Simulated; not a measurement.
# Calculations on SiO2

**1. Relaxation**

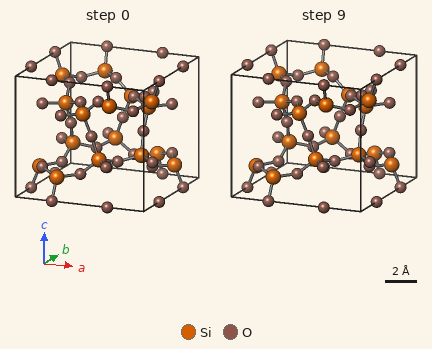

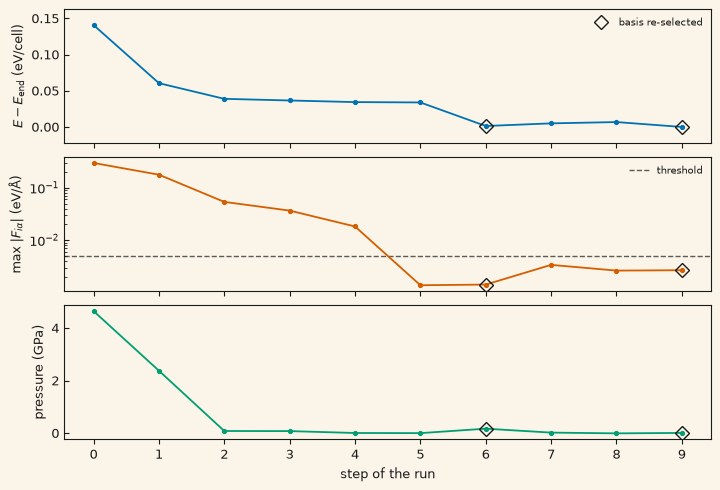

First and last geometry of a relaxation of solid SiO$_{2}$ (set up in I-42m), with the history of the run. A ball-and-stick model of the conventional cell (2 times the calculation's cell), seen slightly off an axis. Lengths and directions refer to the drawn axes.

Level of theory: DFT PBE, scalar-relativistic, plane waves, PAW. Set-up: plane-wave cutoff 420 eV; k-point mesh 4 × 4 × 4; occupations gaussian; smearing width 0.02 eV; no spin polarisation; cell and atoms relaxed; force threshold 0.005 eV/Å; at most 80 steps.

### What do the curves and the structures tell?

It converged. The largest moves relative to the cell, 0.024 Å, are those of O atoms. Largest moves by element: O 0.024 Å, Si 0.017 Å. The drawn cell changes as follows: a = b 9.160 → 9.242 Å (+0.9 %), c 8.231 → 8.332 Å (+1.2 %); the volume changes by +3.1 %. Some distances before and after: O–Si 1.612 → 1.627 Å, O–Si 1.623 → 1.638 Å. The space group stays I-42m (No. 121). Over 7 accepted moves (9 points after the start) the energy falls by 0.141 eV per cell of the calculation. Largest force component left free by the constraints: 0.3 eV/Å at the start, 0.0027 eV/Å at the end. The pressure goes from 4.64 to 0.01 GPa. The SCF was repeated twice at an unchanged geometry on a basis and grid sized afresh for the cell, which shifted the energy by 32.6 meV per cell of the calculation at most. The run took 89 s on 4 threads of Intel(R) Xeon(R) CPU @ 2.60GHz (Ice Lake), with other jobs on the host, peak memory 1.1 GiB.

**2. Dynamics**

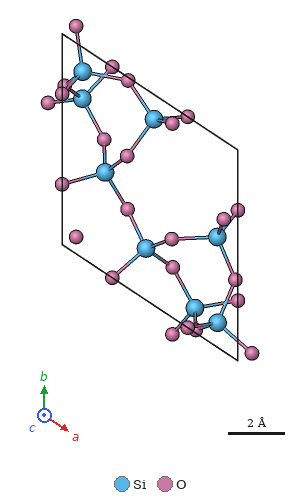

Starting frame of a dynamics run of a 24-atom cell of SiO₂ (set up in I-42m). The picture is a ball-and-stick view of the simulation cell, seen along the c axis. Bonds to atoms that aren't drawn are left out.

All numbers below come from DFT PBE, scalar-relativistic, plane waves, PAW.

The input:
```yaml
crystal:
  lattice:
    - [-4.7702978164, 4.7702978164, 4.3003211147]
    - [4.7702978164, -4.7702978164, 4.3003211147]
    - [4.7702978164, 4.7702978164, -4.3003211147]
  atoms:
    - { symbol: Si, position: [0.7554328485, 0.1154985398, 0.2326309877] }
    - { symbol: Si, position: [0.8828675521, 0.5228018609, 0.7673690123] }
    - { symbol: Si, position: [0.1154985398, 0.7554328485, 0.2326309877] }
    - { symbol: Si, position: [0.4771981391, 0.2445671515, 0.3600656913] }
    - { symbol: Si, position: [0.8845014602, 0.1171324479, 0.6399343087] }
    - { symbol: Si, position: [0.5228018609, 0.8828675521, 0.7673690123] }
    - { symbol: Si, position: [0.2445671515, 0.4771981391, 0.3600656913] }
    - { symbol: Si, position: [0.1171324479, 0.8845014602, 0.6399343087] }
    - { symbol: O, position: [0.2857115138, 0.0, 0.2857115138] }
    - { symbol: O, position: [0.920160444, 0.6274889174, 0.0] }
    - { symbol: O, position: [0.6299338219, 0.2393510504, 0.2538431861] }
    - { symbol: O, position: [0.7142884862, 0.0, 0.7142884862] }
    - { symbol: O, position: [0.6274889174, 0.920160444, 0.0] }
    - { symbol: O, position: [0.6239093641, 0.3700661781, 0.6094172285] }
    - { symbol: O, position: [0.3700661781, 0.6239093641, 0.6094172285] }
    - { symbol: O, position: [0.079839556, 0.079839556, 0.7073284735] }
    - { symbol: O, position: [0.9855078644, 0.3760906359, 0.7461568139] }
    - { symbol: O, position: [0.0, 0.7142884862, 0.7142884862] }
    - { symbol: O, position: [0.2393510504, 0.6299338219, 0.2538431861] }
    - { symbol: O, position: [0.0144921356, 0.7606489496, 0.3905827715] }
    - { symbol: O, position: [0.0, 0.2857115138, 0.2857115138] }
    - { symbol: O, position: [0.7606489496, 0.0144921356, 0.3905827715] }
    - { symbol: O, position: [0.3725110826, 0.3725110826, 0.2926715265] }
    - { symbol: O, position: [0.3760906359, 0.9855078644, 0.7461568139] }
basis:
  ecutwfc: 420
kpoints:
  mp_grid: { grid: [2, 2, 2], shift: [0.5, 0.5, 0.5] }
hamiltonian:
  xc: pbe
scf:
  occupations: { method: fermi_dirac, width: 0.1896 }
  lower_state_search: "off"
  convergence: { dr2_threshold: 1.0e-07 }
output:
  forces: true
  stress: true
md:
  timestep: 2.0
  n_steps: 236
  ensemble: nvt_langevin
  temperature: 2200.0
  initial_velocities: maxwell_boltzmann
  seed: 34117
  friction: 0.02
```

Command:
```bash
dft run input.yaml --threads 4 --pin off --max-ram 9216MiB --backend cpu --events-out ev --progress --plain --runs-dir out
```

> Predict how the run goes.

Over the second half the temperature averages 2267 K (spread ±321 K). The potential energy in the second half lies on average 226 meV per atom above the first frame. The mean pressure there is −3.6 GPa. Root-mean-square distances from the starting positions over the second half, with the common drift of all atoms taken out: O 0.39 Å, Si 0.26 Å. Against the typical shortest distance between atoms in the first frame, about 1.7 Å these are wide excursions, but the first-neighbour bonds of the start all hold: the network flexes, or its layers or units shift against each other, without breaking.

Along the run (each row but the first and the last is the mean over the interval that it begins):

| time (fs) | potential energy (meV/atom) | T (K) | p (GPa) |
| --- | --- | --- | --- |
| 0.0 | 0.0 | 2108 | -10.6 |
| 58.0 | 260.5 | 2120 | -4.0 |
| 116.0 | 240.0 | 2200 | -5.3 |
| 174.0 | 243.7 | 2012 | -4.7 |
| 232.0 | 243.2 | 2437 | -1.4 |
| 290.0 | 236.8 | 2311 | -3.4 |
| 348.0 | 230.4 | 2229 | -3.3 |
| 406.0 | 203.0 | 2084 | -5.7 |
| 464.0 | 197.4 | 2061 | -3.8 |

The paths of the atoms:

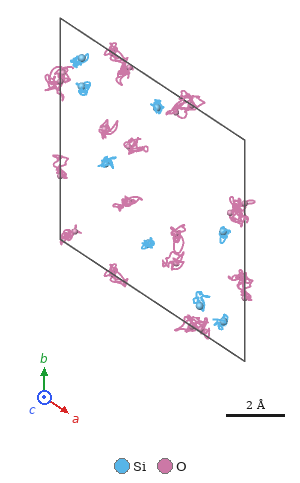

Cost: 12 min on 4 threads of Intel(R) Xeon(R) CPU @ 2.60GHz (Ice Lake), on a shared host, peak memory 1.1 GiB.

**3. Dynamics**

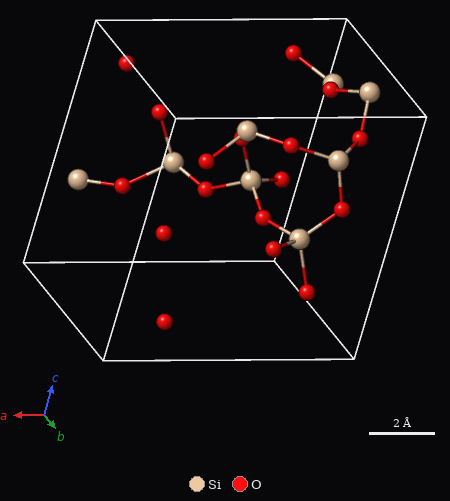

Starting frame of a dynamics run of a 24-atom cell of SiO$_{2}$. It starts from the last geometry of an earlier run, with fresh velocities. A ball-and-stick model of the simulation cell, seen from a free direction. Bonds to atoms that aren't drawn are left out.

Computed with DFT PBE, scalar-relativistic, plane waves, PAW.

Input
```yaml
crystal:
  lattice:
    - [-4.6668840051, 4.6668840051, 4.207095783]
    - [4.6668840051, -4.6668840051, 4.207095783]
    - [4.6668840051, 4.6668840051, -4.207095783]
  atoms:
    - { symbol: Si, position: [0.9390673653, 0.1354829694, 0.3973804007] }
    - { symbol: Si, position: [1.0420986524, 0.5097380554, 0.9029175904] }
    - { symbol: Si, position: [0.2592792014, 0.7659672092, 0.4026612888] }
    - { symbol: Si, position: [0.6232327667, 0.2359098329, 0.5068616652] }
    - { symbol: Si, position: [1.0156280513, 0.0908903291, 0.7677894579] }
    - { symbol: Si, position: [0.6511744433, 0.8896049713, 0.901473965] }
    - { symbol: Si, position: [0.3980936891, 0.4795165539, 0.5294270732] }
    - { symbol: Si, position: [0.2402836891, 0.865412418, 0.7665635042] }
    - { symbol: O, position: [0.4493496536, -0.0081750589, 0.4536897698] }
    - { symbol: O, position: [1.1168852227, 0.6548157664, 0.136544447] }
    - { symbol: O, position: [0.786929197, 0.2083310325, 0.3996898336] }
    - { symbol: O, position: [0.8247520438, -0.0019734557, 0.8206872955] }
    - { symbol: O, position: [0.7821705211, 0.956947954, 0.1419099672] }
    - { symbol: O, position: [0.7972141077, 0.3707647267, 0.7697000004] }
    - { symbol: O, position: [0.5512335731, 0.6318966511, 0.7664807422] }
    - { symbol: O, position: [0.1847032146, 0.0311010442, 0.8718049592] }
    - { symbol: O, position: [1.1398889075, 0.3687583961, 0.8568360301] }
    - { symbol: O, position: [0.0820471929, 0.6396474918, 0.7644958001] }
    - { symbol: O, position: [0.3720685644, 0.6338771168, 0.4367542186] }
    - { symbol: O, position: [0.1255419899, 0.7678851938, 0.5240987202] }
    - { symbol: O, position: [0.1846458438, 0.269637649, 0.4467448729] }
    - { symbol: O, position: [0.901101193, -0.0209692416, 0.5172158761] }
    - { symbol: O, position: [0.5096436651, 0.344795925, 0.4387664563] }
    - { symbol: O, position: [0.4890723694, 0.9593381184, 0.8683855581] }
basis:
  ecutwfc: 420
kpoints:
  mp_grid: { grid: [2, 2, 2], shift: [0.5, 0.5, 0.5] }
hamiltonian:
  xc: pbe
scf:
  occupations: { method: fermi_dirac, width: 0.0259 }
  lower_state_search: "off"
  convergence: { dr2_threshold: 1.0e-07 }
output:
  forces: true
  stress: true
md:
  timestep: 2.0
  n_steps: 300
  ensemble: nvt_langevin
  temperature: 300.0
  initial_velocities: maxwell_boltzmann
  seed: 34119
  friction: 0.02
```

Run as
```bash
dft run input.yaml --threads 4 --pin off --max-ram 9216MiB --backend cpu --events-out ev --progress --plain --runs-dir out
```

Predict how the run goes.

Answer. Over the second half the temperature averages 340 K (spread ±43 K). The potential energy in the second half lies on average 133 meV per atom below the first frame. The first frame is far from relaxed (forces up to 7.0 eV/Å), so much of the motion is the structure settling. The mean pressure there is −1.0 GPa. In the second half of the run the atoms are, in the root-mean-square, this far from where they began (common drift taken out): O 0.36 Å, Si 0.20 Å. Against the typical shortest distance between atoms in the first frame, about 1.6 Å these are wide excursions, but the first-neighbour bonds of the start all hold: the network flexes, or its layers or units shift against each other, without breaking.

Along the run (each row but the first and the last is the mean over the interval that it begins):

```
time (fs)  potential energy (meV/atom)  T (K)  p (GPa)
      0.0                          0.0    288      0.7
     60.0                       -132.1    392      0.3
    120.0                       -136.5    352     -1.9
    180.0                       -134.0    307     -3.6
    240.0                       -138.5    350     -3.1
    300.0                       -133.7    355     -2.5
    360.0                       -129.0    373     -0.2
    420.0                       -133.9    335      0.1
    480.0                       -134.1    305     -1.3
    540.0                       -136.3    332     -1.0
    600.0                       -131.6    327     -0.3
```

The paths of the atoms:

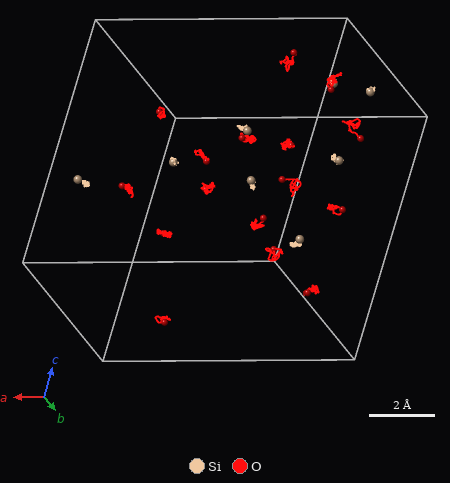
